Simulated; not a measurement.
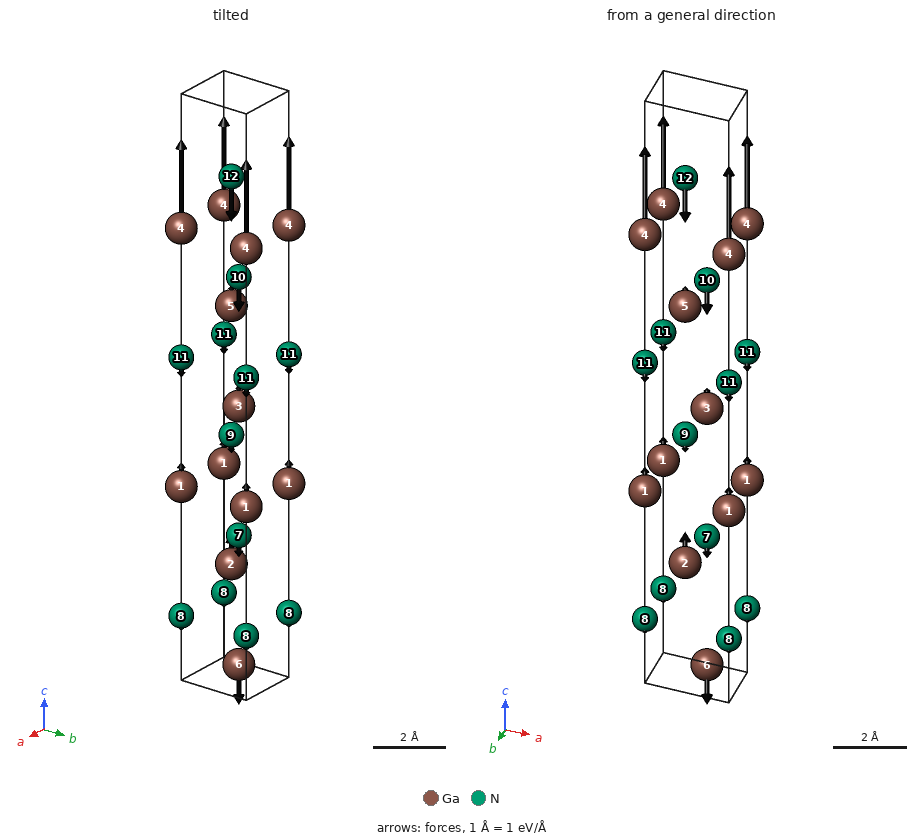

Spheres-only representation of a periodic structure, projected slightly off an axis and from a general direction. One simulation cell is framed, with atoms on its boundary repeated. The arrows are the computed forces on the atoms.

System: GaN. Method used: unnamed code, DFT PBE, scalar-relativistic, plane waves, PAW. It ran with a basis cut at 420 eV, 13×13×3 k-mesh, Gaussian smearing of 0.05 eV, no spin polarisation.

Question: Are the atoms in equilibrium?

Answer: No. The atoms still feel forces of up to about 2.1 eV/Å, far above a usual threshold of 0.01 to 0.03 eV/Å.

Question: Identify the atom with the maximum force.

Answer: Ga4, about 2.1 eV/Å.

The initial geometry was a structure listed in the Materials Project. The cell was then strained or its atoms displaced on purpose. A calculation with the program used it as input.

Time and hardware: the PBE single point behind this (12 atoms in its input) took 32 s on 2 threads of Arm Neoverse V1, with a peak memory of 0.63 GiB. The host was shared with other jobs. The program was a development build.
